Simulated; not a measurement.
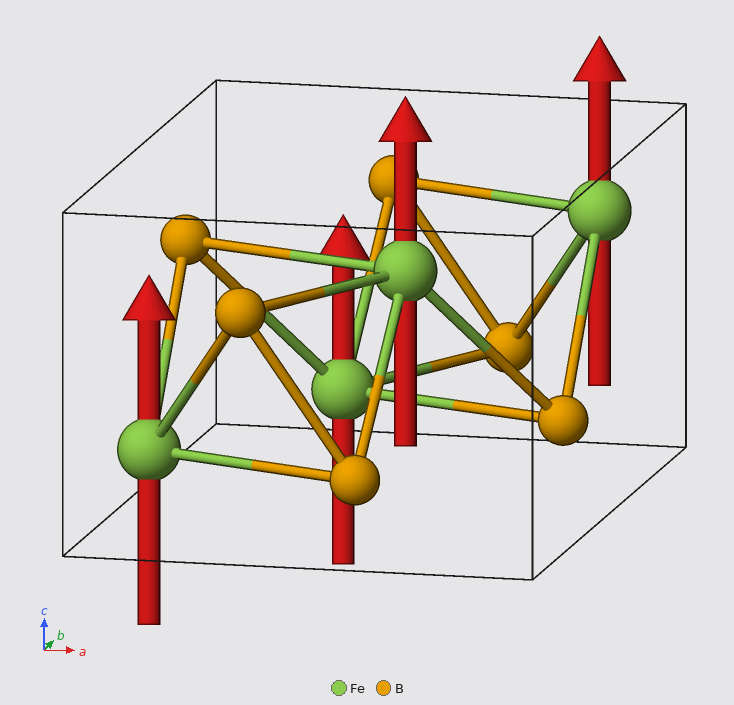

An orthographic ball-and-stick view of the structure, slightly off an axis. Thin lines show the simulation cell, with boundary atoms drawn in all their periodic places. Arrows are the site magnetic moments above 0.25 μB (those induced on non-metal atoms are left out); longer means larger, and red and blue are up and down (without spin-orbit coupling the axis itself is arbitrary).

This is the lowest state found for FeB. Results below were computed with an electronic-structure code, DFT, PAW plane waves, r2SCAN; the settings were a basis cut at 500 eV, Brillouin-zone sampling on a 5×4×6 mesh, Fermi-Dirac smearing of 0.027 eV, collinear spins.

Q: What is the magnetic arrangement?

A: Ferromagnetic (within this cell). Site moments: 4 Fe +2.1 μB. The net spin moment of the whole cell is 8.2 μB.

About the cell: it is a structure as deposited in the Crystallography Open Database, scaled to 98.5 % of the listed volume, and it is unrelaxed. The program was used for an electronic-structure calculation on it.

Cost: the run behind this (8 atoms in its input) needed 2.7 min of wall time on one thread (processor not recorded). The program was a development build.
